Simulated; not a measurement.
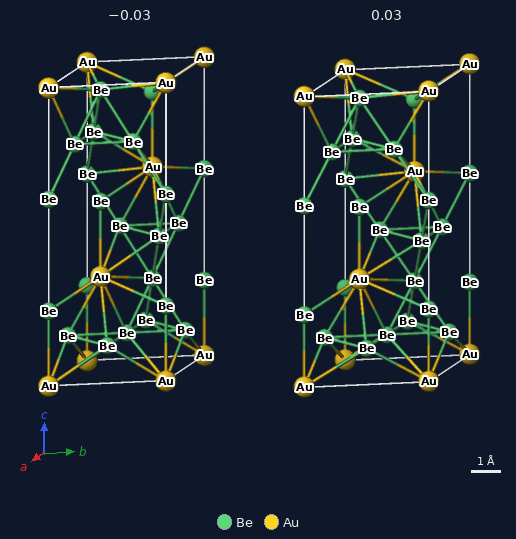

A crystal of Be5Au (set up in F-43m), under biaxial strain in the a–b plane (c and atoms relaxed), with energies (extrapolated to zero smearing) counted from the relaxed crystal, which is the row at zero. The picture shows the first and the last member. Style: ball-and-stick. Shown: the conventional cell (3 times the calculation's cell), slightly off an axis. Lengths and directions refer to the drawn axes.

Computed with an electronic-structure code: DFT PBEsol, scalar-relativistic, plane waves, PAW. (plane-wave cutoff 420 eV; k-point mesh 10 × 10 × 10; occupations gaussian; smearing width 0.1 eV; no spin polarisation; force threshold 0.008 eV/Å)

```json
{"strain": "−0.03", "energy (meV/atom)": "19.14", "a (Å)": "4.165", "c (Å)": "10.666"}
{"strain": "−0.02", "energy (meV/atom)": "8.27", "a (Å)": "4.208", "c (Å)": "10.615"}
{"strain": "−0.01", "energy (meV/atom)": "2.02", "a (Å)": "4.251", "c (Å)": "10.566"}
{"strain": "0.0", "energy (meV/atom)": "0.00", "a (Å)": "4.294", "c (Å)": "10.517"}
{"strain": "0.01", "energy (meV/atom)": "1.91", "a (Å)": "4.337", "c (Å)": "10.472"}
{"strain": "0.02", "energy (meV/atom)": "?", "a (Å)": "?", "c (Å)": "?"}
{"strain": "0.03", "energy (meV/atom)": "16.53", "a (Å)": "4.422", "c (Å)": "10.385"}
```

Fill in the missing row.

Answer. A parabola through three neighbouring rows (0.0, 0.01, 0.03) gives, with Lagrange weights, (−0.3333)(0.00) + (1.0000)(1.91) + (0.3333)(16.53) = 7.42 meV/atom. The calculation gives 7.51 meV/atom (a = 4.380 Å, c = 10.428 Å). The estimate is 0.09 meV/atom too low. From the first member to the last: Au–Be 2.443 → 2.593 Å, Au–Be 2.557 → 2.703 Å, Be–Be 2.087 → 2.217 Å.

The whole series:

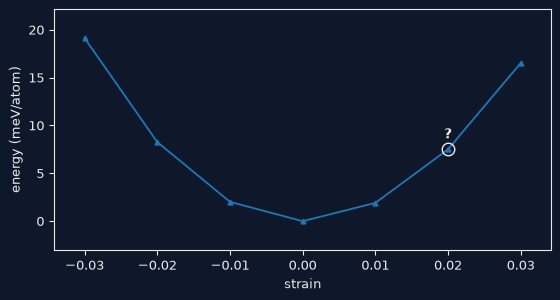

Whether another phase lies lower wasn't checked.

Wall times with 6 atoms in the input, where recorded: PBEsol single point, 4.1 s on one thread of Arm Neoverse V2; PBEsol cell relaxation (6 runs), 23 to 28 s each on one thread of Intel Xeon 6975P-C (Granite Rapids). Launch command: `dft run input.yaml --threads 1 --pin off --max-ram 2560MiB --backend cpu --events-out ev --progress --plain --runs-dir out`. This isn't a like-for-like benchmark. The hosts were shared, and the program was a development build.
